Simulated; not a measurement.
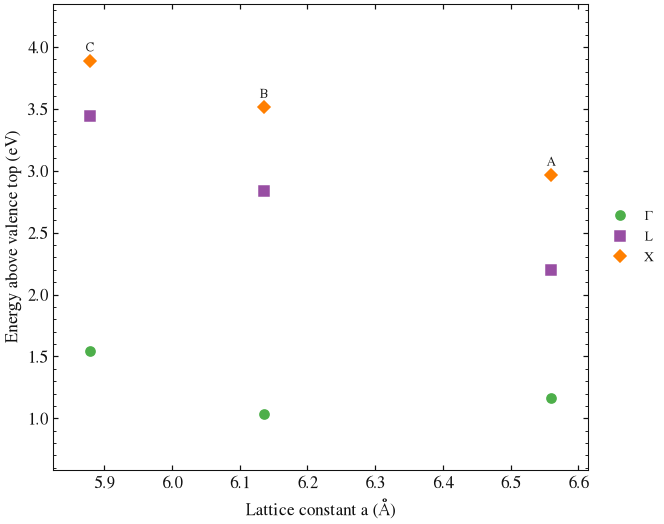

Lowest conduction level at each named k point, counted from the valence-band top at Γ, for three zincblende crystals against the lattice constant, each in a cell relaxed with r2SCAN. All by the program with r2SCAN, without spin-orbit coupling, no moments; potentials: built-in PAW set.

> Which letter is which compound? They are CdS, CdTe and CdSe.

A is CdTe; B is CdSe; C is CdS.

> How does the value at Γ change from S to Te?

CdS 1.54, CdSe 1.04 and CdTe 1.16 eV: it doesn't move in one direction down the group.

> With the valence top at Γ, which of these have their lowest conduction level there too?

CdS, CdSe and CdTe (direct among these points).

| compound | a (Å) | k mesh | Γ (eV) | L (eV) | X (eV) |
| --- | --- | --- | --- | --- | --- |
| CdS | 5.878 | 8×8×8 | 1.54 | 3.44 | 3.89 |
| CdSe | 6.136 | 8×8×8 | 1.04 | 2.84 | 3.51 |
| CdTe | 6.560 | 6×6×6 | 1.16 | 2.20 | 2.97 |

The PAW data sets were made with another functional. LDA, GGA and most meta-GGA functionals understate gaps. Spin-orbit coupling is left out, which matters for Te and Se. The usual form of CdS is wurtzite, though both occur. The usual form of CdSe is wurtzite, though both occur.

Timing: 3 timed runs behind this (r2SCAN single point; inputs of 2 atoms) needed 3 to 7.1 s of wall time each, on 2 to 4 threads of Arm Neoverse V2 or Intel Xeon at 2.7 GHz (where recorded). Launch command of the longest: `dft run input.yaml --threads 2 --pin off --max-ram 2211MiB --backend cpu --events-out ev --progress --plain --runs-dir out`. Some hosts were shared, and the program was a development build.
